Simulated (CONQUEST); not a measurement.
# TiSe₂: 7 runs along one coordinate

System: TiSe₂ (P-3m1, 6 atoms in the cell).
Method: Kohn-Sham DFT of a periodic cell, PBE, PseudoDojo NC PBE, no spin polarisation (CONQUEST 1.3).

The 7 runs differ only in the geometry, by an even scaling of the cell at fixed fractional positions. The structure derives from an entry of the Crystallography Open Database.

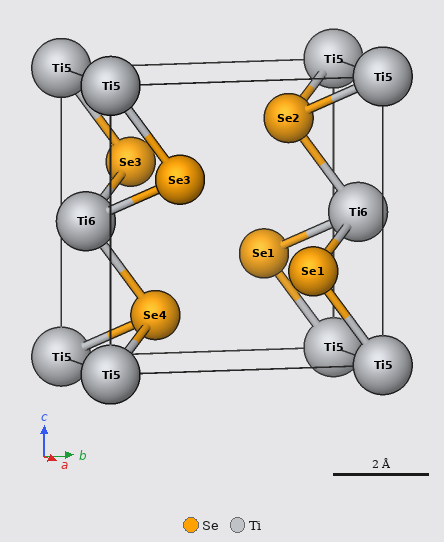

Figure 1. The structure of run 4 (ball-and-stick view of the cell of the calculation, seen slightly off an axis; atoms are numbered from 1 in the order of the input).

### Input of run 4
```
IO.Title TiSe2
IO.Coordinates coords.dat
IO.FractionalAtomicCoords T
IO.Iprint 2
IO.Iprint_init 1
General.NumberOfSpecies 2
General.PseudopotentialType hamann
AtomMove.TypeOfRun static
AtomMove.FullStress T
Grid.PointsAlongX 40
Grid.PointsAlongY 64
Grid.PointsAlongZ 64
DM.SolutionMethod diagon
Diag.MPMesh T
Diag.GammaCentred T
Diag.MPMeshX 8
Diag.MPMeshY 5
Diag.MPMeshZ 5
Diag.kT 0.00183747
minE.SCTolerance 1e-6
SC.MaxIters 100
IO.AtomChargeOutput T
%block ChemicalSpeciesLabel
1 78.960 Se
2 47.880 Ti
%endblock
```

Command:
```bash
Conquest
```

Lattice vectors (Å) and fractional positions of run 4:
```
   3.536000    0.000000    0.000000
   0.000000    6.004000    0.000000
   0.000000    0.000000    6.124532
Se  0.000000  0.744800  0.333333
Se  0.500000  0.744800  0.833333
Se  0.000000  0.255200  0.666667
Se  0.500000  0.255200  0.166667
Ti  0.000000  0.000000  0.000000
Ti  0.500000  0.000000  0.500000
```

Run 6 has the same physical settings and fractional positions; its lattice vectors (Å) are:
```
   3.582532    0.000000    0.000000
   0.000000    6.083009    0.000000
   0.000000    0.000000    6.205127
```

### Results, with one run withheld

| run | volume per atom (Å³) | free energy per atom, from the lowest run given (meV) | pressure (GPa) |
| --- | --- | --- | --- |
| 1 | 20.371 | 41.30 | 8.67 |
| 2 | 20.804 | 21.55 | 6.01 |
| 3 | 21.237 | 8.47 | 3.67 |
| 4 | 21.671 | 1.50 | 1.53 |
| 5 | 22.104 | 0.00 | −0.39 |
| 6 | 22.538 | ? | ? |
| 7 | 22.971 | 10.92 | −3.59 |

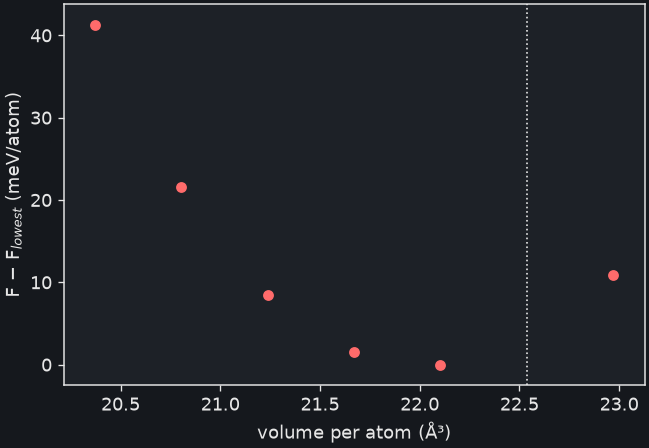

Figure 2. Free energy per atom of the runs given; the dotted line marks run 6.

Fit the runs given and predict run 6.

A cubic polynomial in V^(−2/3) (the Birch–Murnaghan form), fitted to the 6 runs given, misses them by at most 0.03 meV per atom. With x = V^(−2/3) − 0.12934 Å⁻², it reads F = 3.6112 + 3658.5 x + 9.0166e+05 x² + 2.3381e+06 x³ (meV per atom). At run 6 it gives 3.29 meV per atom, and the run itself gives 3.31. The slope of the fit gives a pressure −dF/dV of −2.05 GPa there, and the run prints −2.03 GPa. The fit has its minimum at 22.018 Å³ per atom, where V d²F/dV² gives 93 GPa. Cell shape and fractional positions are held, so this is the stiffness under even scaling; the relaxed bulk modulus wasn't computed and can be far lower in a crystal of layers, chains or molecules like this one.

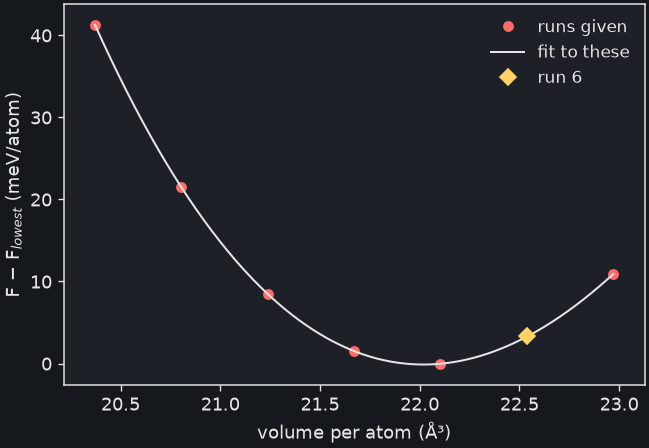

Figure 3. The fit and the withheld run.

### Some lines of the output (run 6)
```
[...]
          DFT Total Energy                 :      -603.723550110013434 Ha
          Free Energy (E-TS)               :      -603.760356227574221 Ha
          DFT Total Energy                 :      -603.755015717552169 Ha
          Free Energy (E-TS)               :      -603.759888392906419 Ha
          DFT Total Energy                 :      -603.758902335512175 Ha
          Free Energy (E-TS)               :      -603.759838310437544 Ha
          DFT Total Energy                 :      -603.759283268455874 Ha
          Free Energy (E-TS)               :      -603.759836235857620 Ha
          DFT Total Energy                 :      -603.759298424660756 Ha
          Free Energy (E-TS)               :      -603.759836441841685 Ha
          DFT Total Energy                 :      -603.759298786759700 Ha
      | Free Energy as E-TS      =      -603.759836441841685 Ha
      |* DFT total energy        =      -603.759298786759700 Ha
    force: Average pressure:     -2.02623149 GPa
```

Notes: Points of doubt noted for this run: small atomic basis. With a small basis of atomic orbitals these values can differ much from converged plane-wave results.

Run times: 7 timed runs behind this (PBE equation of state) needed 96 s to 1.7 min of wall time each (median 1.7 min), on one thread of AMD EPYC 7R43 (Zen 3). The hosts were shared with other jobs, which can slow a run.
